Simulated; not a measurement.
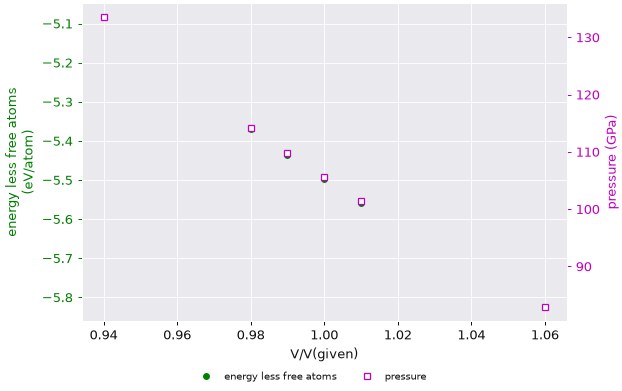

The plot gives the computed energy less free atoms and pressure against V/V(given) for TiB, space group F-43m (No. 216).

Cell as given: a = 2.971 Å, b = 2.971 Å, c = 2.971 Å, α = 60.00°, β = 60.00°, γ = 60.00°; 2 atoms.

Computed with an electronic-structure code: periodic Kohn-Sham DFT of a crystal at fixed atoms, scaled to the stated factor times the given cell; pressure positive in compression, energy less spherical unpolarised free atoms. Level: LDA.

method all-electron LAPW; relativity scalar; k mesh 13×13×13; occupations Fermi–Dirac; smearing width 0.05 eV; basis error target 0.25 (meV/atom); nucleus Gaussian.

V(given) is 9.27 Å³/atom.

The points at V/V(given) 0.96, 1.02 and 1.04 are left out of the plot. What values does the calculation give there?

```json
{"V/V(given)": "0.96", "energy less free atoms (eV/atom)": "-5.2329", "pressure (GPa)": "123.5"}
{"V/V(given)": "1.02", "energy less free atoms (eV/atom)": "-5.6151", "pressure (GPa)": "97.5"}
{"V/V(given)": "1.04", "energy less free atoms (eV/atom)": "-5.7236", "pressure (GPa)": "90.0"}
```

Note: cell far from its zero-pressure volume; the volumes run don't bracket the minimum of the energy, so any equilibrium value is extrapolated.

Timing: 8 timed runs behind this (inputs of 2 atoms) took 27 to 32 s of wall time each (median 27 s), on one thread of Arm Neoverse V1. Launch command: `dft run input.yaml --threads 1 --pin off --max-ram 3072MiB --backend cpu --events-out ev --progress --plain --runs-dir out`. The hosts were shared, and the program was a development build.
